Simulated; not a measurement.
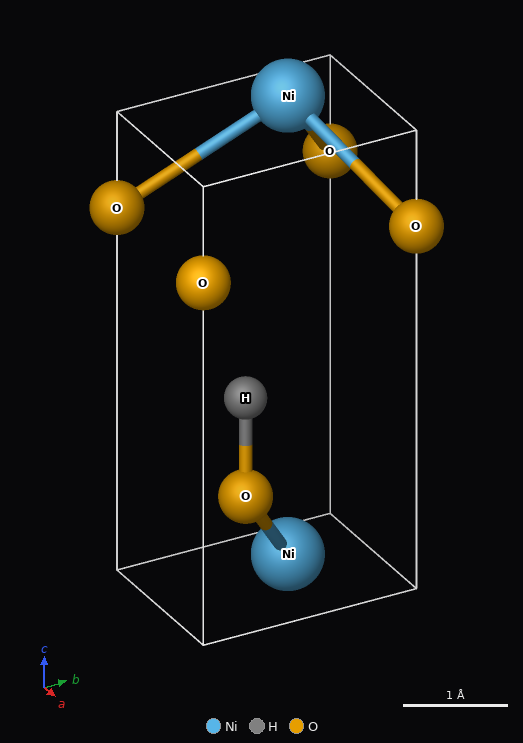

Shown here is a ball-and-stick view of the crystal, taken slightly off an axis. The frame is the conventional unit cell; atoms at its boundary are shown with their periodic copies.

Cell constants: a = 2.98 Å, b = 2.98 Å, c = 4.58 Å, α = 90.00°, β = 90.00°, γ = 120.00°.

Connected in the drawing: H–O up to 1.27 Å, Ni–O up to 2.47 Å (cut-off distances).

**Formula?**

NiHO2. The cell holds 1 Ni, 1 H, 2 O, counting shared atoms by their share.

**Give the space group.**

P3m1 (No. 156), with Ni on 1b, H on 1c, O on 1a and O on 1c.

**How many neighbours does H have, and of what kind?**

Each H has one O at about 1.0 Å.

**How do the bonded atoms link up through the crystal?**

The contacts within bonding distance build NiHO2 layers parallel to (001).

It goes back to a structure listed in the Materials Project. Earlier steps of the study may have refined or changed the cell and positions. It went into a calculation with the program.

At this level of theory the cell isn't at rest (stretched, at -5 GPa and forces up to 0.9 eV/Å), so its distances can differ from those at equilibrium, the more so the softer the solid.

Cost: the PBE single point behind this (4 atoms in its input) needed 19 s on one thread (processor not recorded). Launch command: `dft run input.yaml --threads 1 --pin off --max-ram 1331MiB --backend cpu --events-out ev --progress --plain --runs-dir out`. The program was a development build.
